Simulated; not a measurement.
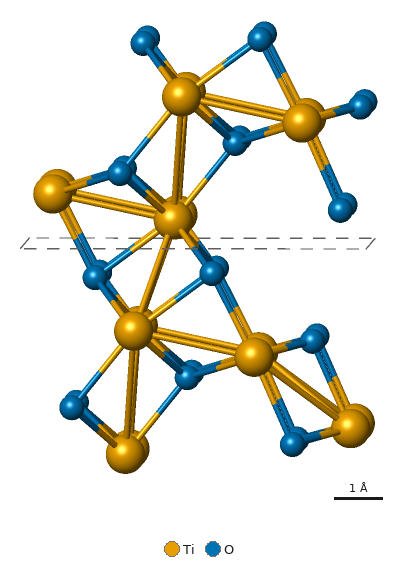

A crystal of Ti2O3 (P2_1/m): the crystal is pulled apart rigidly along the normal of the (1 0 0) plane of the conventional cell, at a cut between a plane of O below and one of O/Ti above, 1.07 Å apart. One cut stands in each cell, which starts 9.9 Å high; nothing is relaxed, and the dashed outline marks the cut. The picture shows the perfect crystal around the cut (dashed). A ball-and-stick model of the layers on both sides of the cut, seen from the side, nearly along the cut plane.

These are results of an electronic-structure code, DFT PBEsol, scalar-relativistic, plane waves, PAW, not measurements. (plane-wave cutoff 420 eV; k-point mesh 11 × 5 × 4; occupations gaussian; smearing width 0.03 eV; no spin polarisation). Energies (free energies at the smearing named) are counted from the relaxed crystal.

```
Ti O
1.0
     0.00000   -2.95324    0.00000
     1.45566    0.00000   -7.16899
    10.12129    0.00000   -0.01492
Ti O
8 12
Direct
  0.75000 0.34179 0.07887
  0.75000 0.34179 0.57887
  0.75000 0.97803 0.13430
  0.75000 0.97803 0.63430
  0.25000 0.02197 0.36570
  0.25000 0.02197 0.86570
  0.25000 0.65821 0.42113
  0.25000 0.65821 0.92113
  0.25000 0.15543 0.02939
  0.25000 0.15543 0.52939
  0.25000 0.49583 0.10728
  0.25000 0.49583 0.60728
  0.75000 0.17012 0.25735
  0.75000 0.17012 0.75735
  0.25000 0.82988 0.24265
  0.25000 0.82988 0.74265
  0.75000 0.50417 0.39272
  0.75000 0.50417 0.89272
  0.75000 0.84457 0.47061
  0.75000 0.84457 0.97061
```

**Predict the energy profile (the opening: −0.30, 0.00, 0.25, 0.50, 1.00, 1.50, 2.00, 3.00, 4.50, 6.00 Å).**

```
opening (Å)  ΔE per area (J/m²)
      −0.30                0.92
       0.00                0.00
       0.25                0.38
       0.50                1.19
       1.00                2.90
       1.50                4.08
       2.00                4.72
       3.00                5.20
       4.50                5.38
       6.00                5.45
```

At the widest opening, 6.00 Å, the energy has risen by 5.45 J/m², where the curve has levelled off: this is the ideal work of separation, the sum of the two unrelaxed surface energies of a slab 9.9 Å thick. The steepest rise lies between 0.50 Å and 1.00 Å, with a mean traction of about 34 GPa. Pressing the cut together by 0.30 Å costs 0.92 J/m².

As a plot:

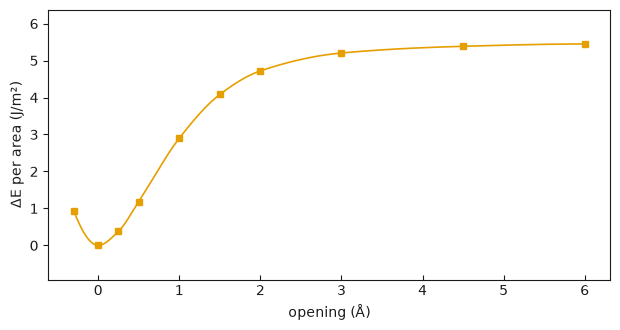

Run times: 10 of the runs behind this (PBEsol single point; inputs of 20 atoms) took 21 to 67 s of wall time each (median 31 s), on 2 threads of AMD EPYC 9R45 (Zen 5). Launch command: `dft run input.yaml --threads 2 --pin off --max-ram 5120MiB --backend cpu --events-out ev --progress --plain --runs-dir out`. The hosts were shared, and the program was a development build.
